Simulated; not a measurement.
## Ti$_{6}$CO: a failed or faulty run and its cure

System: Ti$_{6}$CO (slab, 8 atoms in the cell).
Method of run A: DFT, PBE, dispersion d3bj, plane waves, PAW, PAW set soft_1.

The structure derives from an entry of the Crystallography Open Database. Text and figures count atoms from 1; the logs count them from 0 in places.

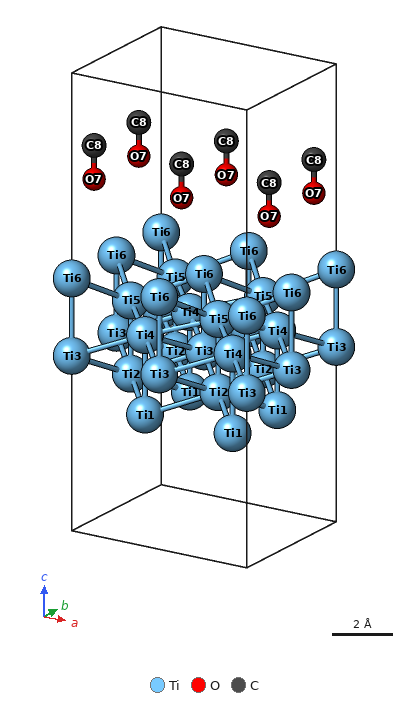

Fig. 1: The structure (ball-and-stick view of the 2 × 2 repeat of the cell, with the vacuum cut short, seen slightly off an axis; atoms are numbered from 1 in the order of the input).

## Input file, run A
```yaml
crystal:
  lattice:
    - [4.518955723, 0.0, 0.0]
    - [-2.2594778615, 3.9135304547, 0.0]
    - [0.0, 0.0, 23.2376940509]
  atoms:
    - { symbol: Ti, position: [0.6666666667, 0.3333333333, 0.1721341193] }
    - { symbol: Ti, position: [0.3333333333, 0.6666666667, 0.211829451] }
    - { symbol: Ti, position: [0.0, 0.0, 0.2515247828] }
    - { symbol: Ti, position: [0.6666666667, 0.3333333333, 0.2890012071] }
    - { symbol: Ti, position: [0.3333333333, 0.6666666667, 0.3194298608] }
    - { symbol: Ti, position: [0.0, 0.0, 0.3652554351] }
    - { symbol: O, position: [0.0, 0.5, 0.4943560246] }
    - { symbol: C, position: [0.0, 0.5, 0.5438445839] }
basis:
  ecutwfc: 420
kpoints:
  mp_grid: { grid: [6, 6, 1] }
  KSPACING: 400
hamiltonian:
  xc: pbe
  pseudopotentials: { kind: paw, paw: { folder: soft_1 } }
  dispersion: d3bj
scf:
  occupations: { method: gaussian, width: 0.1 }
  max_iter: 75
output:
  forces: true
  eigenvalues: true
efield:
  axis: 3
  dipole_correction: true
  ramp_width: 0.04
```

Launched with:
```bash
dft run input.yaml --threads 1 --pin off --max-ram 3072MiB --backend cpu --events-out ev --progress --plain --runs-dir out
```

Hardware: 1 thread of AMD EPYC (Zen 3), 32 GiB of memory available, shared host.

## Output (run A)
```
Error: YAML parse error: error: line 19 column 3: unknown field `KSPACING`, expected one of mp_grid, list, band_path, initial_grid, further_shifts
  --> <input>:19:3
   |
17 | kpoints:
18 |   mp_grid: { grid: [6, 6, 1] }
19 |   KSPACING: 400
   |   ^ unknown field `KSPACING`, expected one of mp_grid, list, band_path, initial_grid, further_shifts
20 | hamiltonian:
21 |   xc: pbe
   |
```

> Diagnose this run and give a change of the input that cures it.

A setting was made wrong on purpose: a keyword of another program (`kpoints.KSPACING`). The program refused the input: “YAML parse error: error: line 19 column 3: unknown field `KSPACING`, expected one of mp_grid, list, band_path, initial_grid, further_shifts --> <input>:19:3 | 17 | kpoints: 18 | mp_grid: { grid: [6, 6, 1] } 19 | KSPACING: 400 | ^ unknown field `KSPACING`, expected one of mp_grid, list, band_path, initial_grid, …”

A run of the same system that converges differs from this input as follows (lines with − go, lines with + come):
```diff
-  KSPACING: 400
-  max_iter: 75
```

## Output, shortened to warnings, some set-up lines, iterations and results (run B)
```
Basis set: ecut = 420 eV, 8003 PW (Γ), exchange–correlation on 64×64×320 points (8 copies of the dense FFT grid, shifted against one another)
Symmetry: 2 space group operations
k-points: 13 of 36 (time reversal used)
[...]
SCF iter   1: F=—  HF=-15822.836426 eV  |F-HF|=—  |Δ(HF+E_count)|=         —  Δρ=7.05e-2  dr2=1.07e2  ethr=3.10e-3  p=-0.000 e·Å  D=-3.42e-7 V/Å  ΔV_dip=0.00 eV  …
SCF iter   2: F=—  HF=-15822.135449 eV  |F-HF|=—  |Δ(HF+E_count)|=   7.01e-1  Δρ=8.71e-2  dr2=4.22e2  ethr=3.10e-3  p=0.204 e·Å  D=8.96e-2 V/Å  ΔV_dip=-2.08 eV  …
SCF iter   3: F=—  HF=-15814.231738 eV  |F-HF|=—  |Δ(HF+E_count)|=    7.90e0  Δρ=4.21e-2  dr2=3.38e1  ethr=3.10e-3  p=0.037 e·Å  D=1.63e-2 V/Å  ΔV_dip=-0.38 eV  …
SCF iter   4: F=—  HF=-15820.112320 eV  |F-HF|=—  |Δ(HF+E_count)|=    5.88e0  Δρ=7.31e-2  dr2=1.38e2  ethr=3.10e-3  p=-0.935 e·Å  D=-4.12e-1 V/Å  ΔV_dip=9.57 eV  …
SCF iter   5: F=—  HF=-15812.454804 eV  |F-HF|=—  |Δ(HF+E_count)|=    7.66e0  Δρ=2.08e-2  dr2=4.87e0  ethr=3.10e-3  p=-0.293 e·Å  D=-1.29e-1 V/Å  ΔV_dip=3.00 eV  …
[... 8 lines ...]
SCF iter  14: F=—  HF=-15811.769638 eV  |F-HF|=—  |Δ(HF+E_count)|=   2.11e-5  Δρ=6.87e-5  dr2=2.21e-5  ethr=2.01e-7  p=-0.010 e·Å  D=-4.61e-3 V/Å  ΔV_dip=0.11 eV  …
SCF iter  15: F=—  HF=-15811.769842 eV  |F-HF|=—  |Δ(HF+E_count)|=   2.04e-4  Δρ=1.07e-5  dr2=2.19e-6  ethr=2.70e-8  p=-0.010 e·Å  D=-4.59e-3 V/Å  ΔV_dip=0.11 eV  …
SCF iter  16: F=—  HF=-15811.769842 eV  |F-HF|=—  |Δ(HF+E_count)|=   1.77e-7  Δρ=6.07e-6  dr2=4.56e-7  ethr=2.67e-9  p=-0.011 e·Å  D=-4.75e-3 V/Å  ΔV_dip=0.11 eV  …
SCF iter  17: F=-15811.769842 eV  HF=-15811.769842 eV  |F-HF|=2.83e-8  |Δ(HF+E_count)|=   1.04e-7  Δρ=2.39e-6  dr2=5.66e-8  ethr=1.22e-10  p=-0.011 e·Å  D=-4.74e-3 V/Å  …
SCF 1 converged in 17 iterations: F = -15811.769842 eV  dr2 = 5.66e-8
SCF converged after 17 iterations
Free energy (F): -15811.769842 eV
Harris-Foulkes:  -15811.769842 eV  (|F-HF|=2.83e-8)
Internal energy: -15811.706309 eV  (E = F + TS)
E sigma→0 (E₀):  -15811.738075 eV
Entropy (-TS):   -0.063533 eV (-7.942 meV/atom)
Fermi energy:    1.347735 eV
Dipole field:    D = -0.004634 V/Å  (p = -0.010525 e·Å, saw-weighted, corrected)
Work function:   Φ+ = 3.5712 eV   Φ− = 3.4635 eV
Levels:          The Fermi level and band energies are counted from a zero that moves with the ramp; work functions are not
--- Per-component energies (eV) ---
  E_band       = -1896.502796
  E_kinetic    = 1934.289881
  E_local      = -66420.178608  (includes V_loc(G=0)·N_el)
  E_nonlocal   = 447.669276
  E_hartree    = 32126.222967
  E_xc         = -806.831906
  E_vxc        = -1009.917844  (∫ρ·V_xc dr)
  E_paw        = -6518.882886  (= ΣΔE_a)
  E_vpaw       = -1100.266389  (= ΣTr[D̂ρ^β])
  E_aug_tail   = 0.000313  (compensation charges beyond the density's cutoff)
  E_efield     = 0.000024  (sawtooth field / dipole correction)
  E_vefield    = -0.527999  (∫n·V_field dr)
  E_ewald      = 23428.375064
  E_disp       = -2.370433  (pairwise vdW)
  E_smearing   = -0.063533  (= −TS)
  E_closure    = -0.000000  (closes the sum)
  Σ components = -15811.769842   (vs F -15811.769842, Δ=0.00e0)
--- Forces (eV/Å), atoms counted from 1 ---
  atom   1  Ti    -0.00566173    -0.00326880     0.02554059
  atom   2  Ti     0.01237032     0.00714201     0.47602949
  atom   3  Ti    -0.00152709    -0.00088166    -0.45397681
  atom   4  Ti    -0.00801989    -0.00463029    -0.02378363
  atom   5  Ti     0.00653607     0.00377360    -0.00734649
  atom   6  Ti     0.00474084     0.00273712    -0.04261618
  atom   7  O     -0.01650085    -0.00952677     1.39528070
  atom   8  C      0.00807221     0.00466049    -1.36931972
  max |Σ_I F_I| component: 1.92e-4 eV/Å
```

## The two runs side by side

```tsv
quantity	run A	run B
outcome	refused	converged
free energy per atom (eV)	–	−1976.4712
gap on the mesh (eV)	–	0.00
work function (eV)	–	3.57
largest force (eV/Å)	–	1.395
SCF iterations	–	17
irreducible k-points	–	13
plane waves at Γ	–	8003
```
